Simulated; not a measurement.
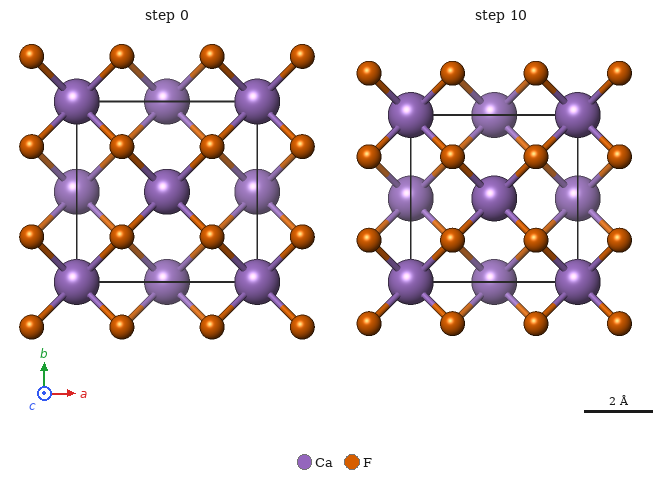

The structure of solid CaF2 (set up in Fm-3m) before (left) and after (right) a relaxation, at one scale.

Style: ball-and-stick. Shown: the conventional cell (4 times the calculation's cell), along the c axis. Lengths and directions refer to the drawn axes.

Case: relaxed at 40 GPa.

Level of theory: DFT LDA, scalar-relativistic, plane waves, PAW. Settings: plane-wave cutoff 420 eV; k-point mesh 8 × 8 × 8; occupations fixed; target pressure 40 GPa; no spin polarisation; cell and atoms relaxed; force threshold 0.001 eV/Å; at most 60 steps.

**What changed between the two?**

No atom moves by more than 0.005 Å relative to the cell. The volume changes by −20.8 %, with a = b = c 5.326 → 4.928 Å (−7.5 %). Near-neighbour distances that change, for instance: Ca–Ca 3.766 → 3.485 Å, Ca–F 2.306 → 2.134 Å. The space group stays Fm-3m (No. 225). After 7 accepted moves (10 points after the start) the energy has risen by 263 meV per atom. With the target pressure of 40 GPa, the enthalpy E + pV changes by −389 meV per atom. All forces vanish by symmetry, so only the cell relaxes. Pressure: 0.00 GPa at the start and 40.00 GPa at the end. The SCF was repeated 3 times at an unchanged geometry on a basis and grid sized afresh for the cell, which shifted the energy by 4.7 meV per atom at most. Cost: 7.4 s on 1 thread of Intel(R) Xeon(R) Platinum 8488C (Sapphire Rapids), with other jobs on the host, peak memory 0.34 GiB.
